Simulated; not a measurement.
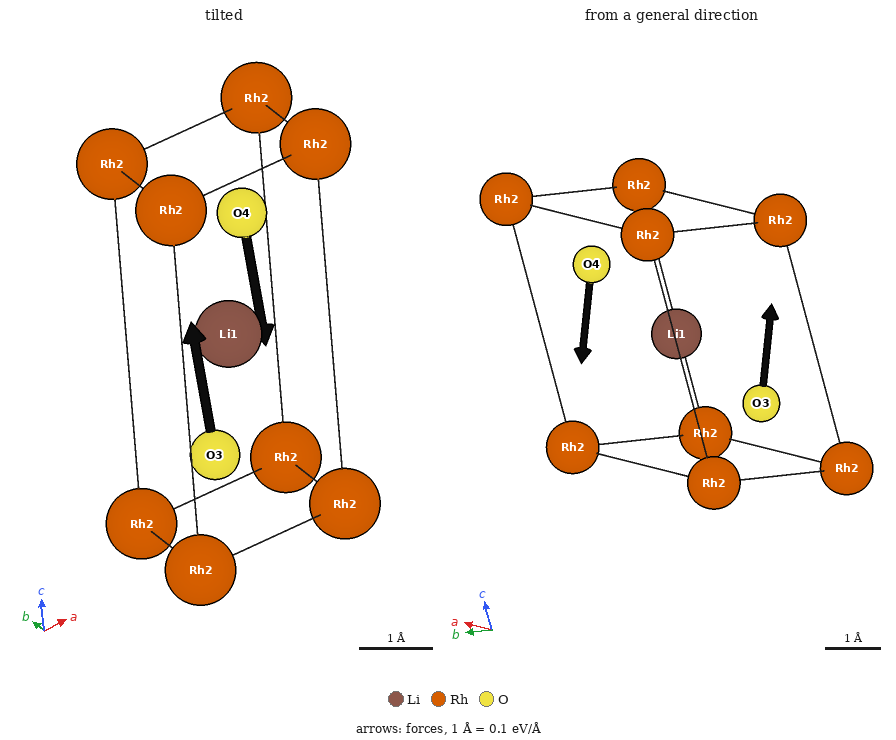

This spheres-only model is shown slightly off an axis and from a general direction. Thin lines show the cell (the run's own, in a reduced setting), with boundary atoms drawn in all their periodic places. The arrows are the computed forces on the atoms.

System: LiRhO2. Run with DFT, PBE, plane waves, PAW and these settings: plane-wave cutoff 420 eV, k-points about 0.25 Å⁻¹ apart, Fermi-Dirac smearing of 0.02 eV, no spin polarisation.

Is the structure at a minimum of the energy?

No. The atoms still feel forces of up to about 0.16 eV/Å, above a usual threshold of 0.01 to 0.03 eV/Å.

On which atom is the force largest?

O3 and O4, about 0.16 eV/Å.

Starting structure: a structure listed in the Materials Project. The cell was then strained or its atoms displaced on purpose. An electronic-structure calculation with the program was run on it.

Cost: the PBE single point behind this (4 atoms in its input) took 2.8 s (wall time) on 4 threads of Arm Neoverse N1, with a peak memory of 0.43 GiB. The host was shared, and the program was a development build.
